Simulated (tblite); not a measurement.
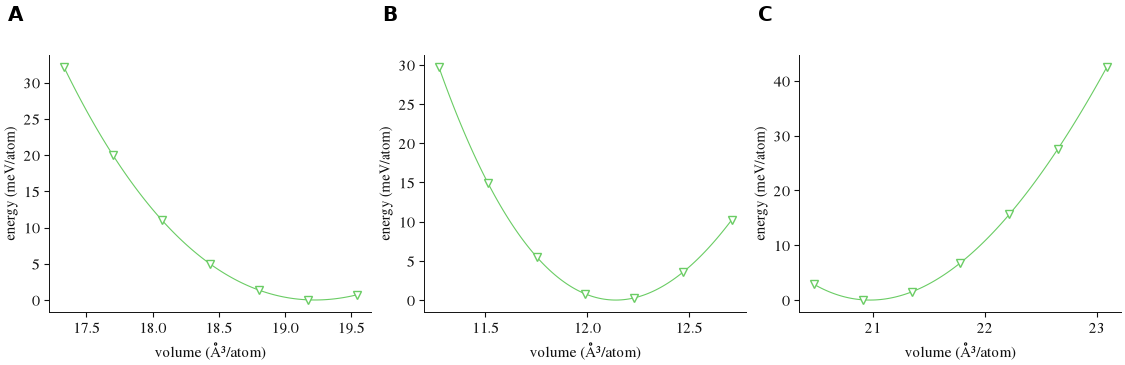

Each panel shows the energy against volume for one of these solids: KNi₂S₂, I4/mmm (No. 139); NiAgO₂, P6_3/mmc (No. 194); NiPSe₃, C2/m (No. 12).

Method: tight-binding or semiempirical theory, collinear spins; energies at scaled volumes of the given cell, shape and fractions fixed, counted from the fit's minimum, third-order Birch-Murnaghan fit (tblite 0.8.0). Level: GFN1-xTB, collinear spin.

Which panel belongs to which solid?

A is KNi₂S₂ (energy from −0.01 meV/atom to 32.13 meV/atom, V0 19.23 Å³/atom, B0 45.1 GPa); B is NiAgO₂ (energy from 0.27 meV/atom to 29.71 meV/atom, V0 12.14 Å³/atom, B0 133 GPa); C is NiPSe₃ (energy from 0.04 meV/atom to 42.51 meV/atom, V0 20.97 Å³/atom, B0 74.5 GPa).

For KNi₂S₂, limits of the calculation: gamma point supercell; the atomic fractions, and in a volume scan the shape, are frozen while scaling, which makes layered, chain and framework solids too stiff.

For NiAgO₂, limits of the calculation: gamma point supercell; the atomic fractions, and in a volume scan the shape, are frozen while scaling, which makes layered, chain and framework solids too stiff.

For NiPSe₃, limits of the calculation: gamma point supercell; the atomic fractions, and in a volume scan the shape, are frozen while scaling, which makes layered, chain and framework solids too stiff.

Timing: 24 timed runs behind this took 6.6 to 83 s of wall time each (median 10 s), on one thread of Arm Neoverse V1 or Arm Neoverse V2. The hosts were shared with other jobs, which can slow a run.
